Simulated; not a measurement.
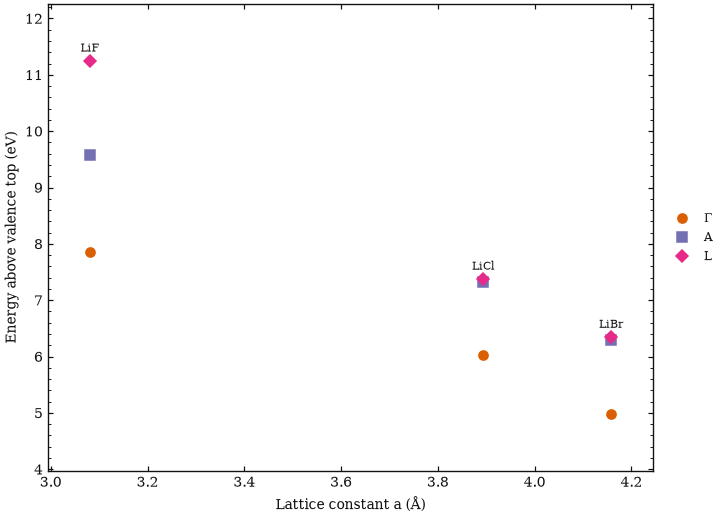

Lowest conduction level at each named k point, counted from the valence-band top at Γ, for three wurtzite crystals against the lattice constant, each in a cell relaxed with r2SCAN. All by the program with PBE, without spin-orbit coupling, no moments; potentials: built-in PAW set.

### How does the value at Γ change from F to Br?

LiF 7.85, LiCl 6.02 and LiBr 4.97 eV: it falls at each step to the heavier element.

### With the valence top at Γ, which of these have their lowest conduction level there too?

LiF, LiCl and LiBr (direct among these points).

| compound | a (Å) | k mesh | Γ (eV) | A (eV) | L (eV) |
| --- | --- | --- | --- | --- | --- |
| LiF | 3.081 | 12×12×6 | 7.85 | 9.57 | 11.25 |
| LiCl | 3.894 | 12×12×4 | 6.02 | 7.33 | 7.38 |
| LiBr | 4.158 | 12×12×4 | 4.97 | 6.29 | 6.35 |

LDA, GGA and most meta-GGA functionals understate gaps. The usual form of LiF is rocksalt. The usual form of LiCl is rocksalt. LiBr: spin-orbit coupling is left out, which matters for Br. The usual form of LiBr is rocksalt.

Run times: 3 timed runs behind this (inputs of 4 atoms) needed 1.4 to 16 s of wall time each, on 2 to 4 threads of Arm Neoverse V1 or Intel Xeon Platinum 8259CL (Skylake/Cascade Lake), where recorded. Some hosts were shared with other jobs. The program was a development build.
